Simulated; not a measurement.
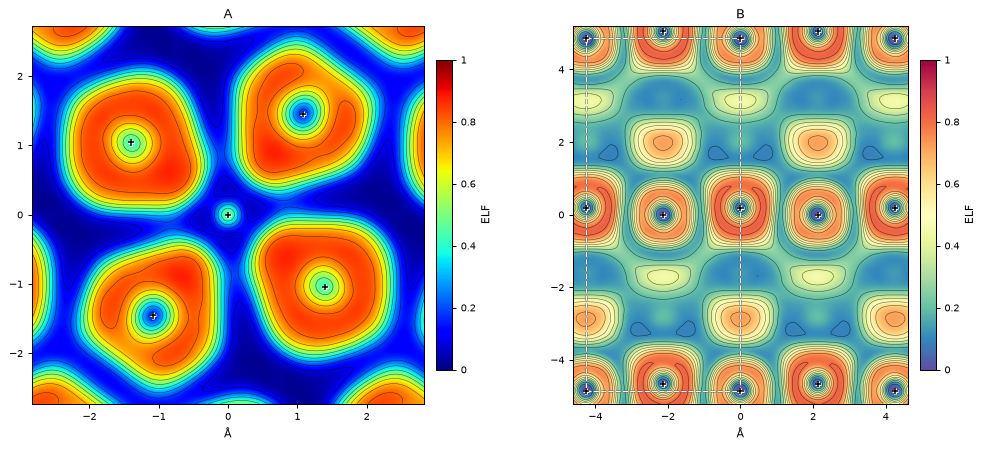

The electron localisation function of 2 systems, each on a plane through atoms (crosses mark nuclei in the plane).

All numbers below come from DFT r2SCAN, scalar-relativistic, plane waves, PAW.

System 1: SiO₂, the (111) plane of the conventional cell. Space group P4₂/mnm; a cell that goes back to a database of computed crystals (as listed there, or changed since), not necessarily the ambient phase.

```
Si O
1.0
     4.18541    0.00000    0.00000
     0.00000    4.18541    0.00000
     0.00000    0.00000    2.66874
Si O
2 4
Direct
  0.50000 0.50000 0.50000
  0.00000 0.00000 0.00000
  0.69389 0.69389 0.00000
  0.19389 0.80611 0.50000
  0.30611 0.30611 0.00000
  0.80611 0.19389 0.50000
```

System 2: Ta₄N₅, the (110) plane of the conventional cell. Space group I4/m; a cell that goes back to a database of computed crystals (as listed there, or changed since), not necessarily the ambient phase; computed without spin polarisation.

```cif
data_structure
_symmetry_space_group_name_H-M 'P 1'
_symmetry_Int_Tables_number 1
_cell_length_a 6.8654
_cell_length_b 6.8654
_cell_length_c 4.2638
_cell_angle_alpha 90.000
_cell_angle_beta 90.000
_cell_angle_gamma 90.000
_cell_volume 200.97
loop_
_atom_site_label
_atom_site_type_symbol
_atom_site_fract_x
_atom_site_fract_y
_atom_site_fract_z
_atom_site_occupancy
Ta1 Ta 0.10561 0.71706 0.50000 1
Ta2 Ta 0.60561 0.21706 0.00000 1
Ta3 Ta 0.28294 0.10561 0.50000 1
Ta4 Ta 0.78294 0.60561 0.00000 1
Ta5 Ta 0.71706 0.89439 0.50000 1
Ta6 Ta 0.21706 0.39439 0.00000 1
Ta7 Ta 0.39439 0.78294 0.00000 1
Ta8 Ta 0.89439 0.28294 0.50000 1
N1 N 0.00000 0.00000 0.50000 1
N2 N 0.50000 0.50000 0.00000 1
N3 N 0.80852 0.59170 0.50000 1
N4 N 0.30852 0.09170 0.00000 1
N5 N 0.40830 0.80852 0.50000 1
N6 N 0.90830 0.30852 0.00000 1
N7 N 0.09170 0.69148 0.00000 1
N8 N 0.59170 0.19148 0.50000 1
N9 N 0.19148 0.40830 0.50000 1
N10 N 0.69148 0.90830 0.00000 1
```

Which map belongs to which system?

Panel A is system 1, SiO₂: the plane holds Si and O. Si–O (1.76 Å): the ELF peaks at about 0.85 between the atoms. Panel B is system 2, Ta₄N₅: the plane holds Ta and N. Ta–N (2.14 Å): the ELF peaks at about 0.80 in the valence shell of N, 0.6 Å from its nucleus, and is about 0.20 at the midpoint (no shared electron pair shows on this line).

Of two timed runs behind this (r2SCAN cell relaxation; inputs of 6 to 9 atoms), the shorter took 57 s of wall time and the longer 8.6 min, on 1 to 2 threads of Intel Xeon at 2.5 GHz (Skylake/Cascade Lake). Launch command of the longer: `dft run input.yaml --threads 2 --pin off --max-ram 5120MiB --backend cpu --events-out ev --progress --plain --runs-dir out`. The hosts were shared with other jobs. The program was a development build.
